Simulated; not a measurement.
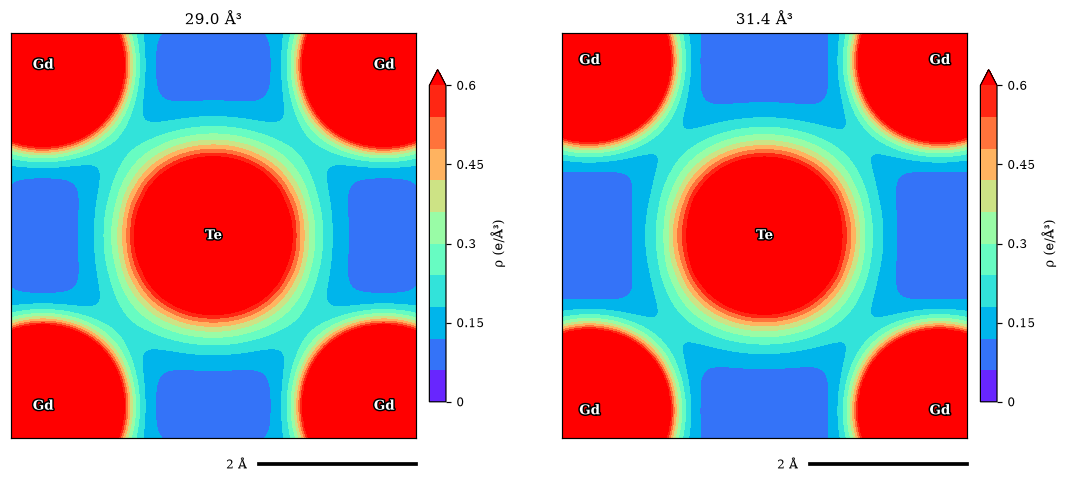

GdTe. The valence electron density of cells scaled evenly to different volumes (given per atom above each panel), on the (110) plane of each (indices in the axes of the cell below), at one length scale and on one colour scale.

A structure from a database of computed crystals, not necessarily the ambient phase; spin-polarised.

The calculation used Kohn-Sham DFT of a periodic cell, PBE, built-in PAW.

The largest cell:

```cif
data_structure
_symmetry_space_group_name_H-M 'P 1'
_symmetry_Int_Tables_number 1
_cell_length_a 4.4603
_cell_length_b 4.4603
_cell_length_c 4.4603
_cell_angle_alpha 60.000
_cell_angle_beta 60.000
_cell_angle_gamma 60.000
_cell_volume 62.74
loop_
_atom_site_label
_atom_site_type_symbol
_atom_site_fract_x
_atom_site_fract_y
_atom_site_fract_z
_atom_site_occupancy
Gd1 Gd 0.00000 0.00000 0.00000 1
Te1 Te 0.50000 0.50000 0.50000 1
```

| volume (Å³/atom) | Gd–Te contact in the plane (Å) | ρ at its midpoint (e/Å³) | pressure (GPa) | largest moment (μB) | 
| --- | --- | --- | --- | --- |
| 28.96 | 3.071 | 0.231 | 3.5 | 6.78 | 
| 29.56 | 3.092 | ? | ? | ? | 
| 31.37 | 3.154 | 0.204 | −1.1 | 6.77 | 

Q: Estimate the missing row, and compare with the calculation.

A: Over the known rows ln ρ falls by 1.50 per Å of Gd–Te distance (the line through the two), which gives 0.224 e/Å³ at 3.092 Å; the calculation gives 0.223 e/Å³. For the pressure, a straight line in volume between the neighbouring rows gives 2.4 GPa; the calculation gives 2.2. For the largest moment, a straight line in volume between the neighbouring rows gives 6.78 μB; the calculation gives 6.78.

Cost: 3 timed runs behind this (PBE single point; inputs of 2 atoms) took 2.7 to 3.7 s of wall time each, on 2 threads of Arm Neoverse V2. Launch command: `dft run input.yaml --threads 2 --pin off --max-ram 5120MiB --backend cpu --events-out ev --progress --plain --runs-dir out`. The hosts were shared, and the program was a development build.
